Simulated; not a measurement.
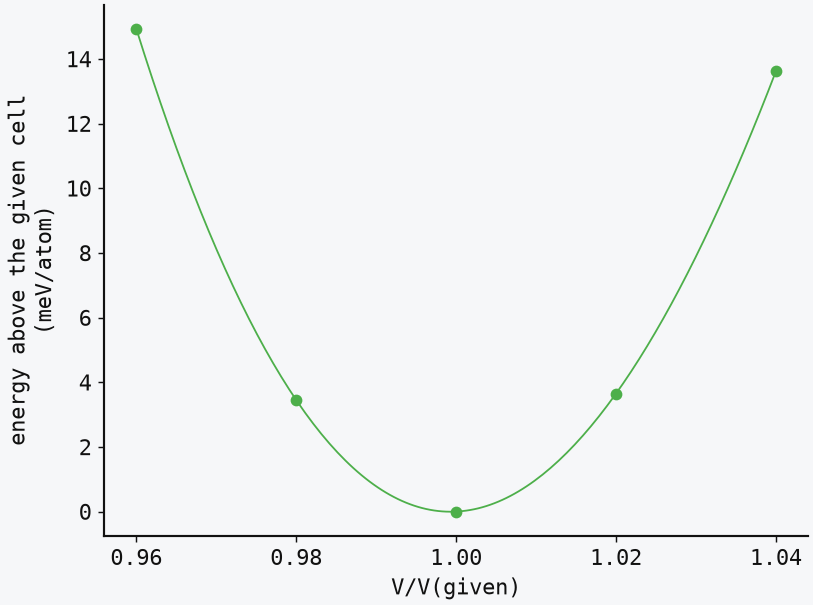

The picture above shows the energy above the given cell against V/V(given) for TeRh, space group P6_3/mmc (No. 194).

Cell as given: a = 3.959 Å, b = 3.959 Å, c = 5.659 Å, α = 90.00°, β = 90.00°, γ = 120.00°; 4 atoms.

Computed with an electronic-structure code: plane-wave density functional theory, PAW datasets, Gaussian smearing 0.05 eV: equation of state, the given zero-pressure cell scaled in volume with shape and atoms relaxed (as far as symmetry leaves them free). Level: RPBE with D4, no spin polarisation. The state reached is without moments.

```csv
setting,value
exact exchange fraction,0
fraction rule,fixed
exchange screening,0 1/Å
wave cutoff,420 eV
k mesh,8×8×4
```

V(given) is 19.20 Å³/atom.

Give the values behind the plot as a table.

```tsv
V/V(given)	energy above the given cell (meV/atom)
0.96	14.93
0.98	3.45
1.00	0.00
1.02	3.65
1.04	13.62
```

Caveats: no spin-orbit coupling, which matters for these elements.

Time and hardware: 5 of the runs behind this (inputs of 4 atoms) took 2.5 to 3.5 s of wall time each (median 2.6 s), on 4 threads of Arm Neoverse V2. The hosts were shared, and the program was a development build.
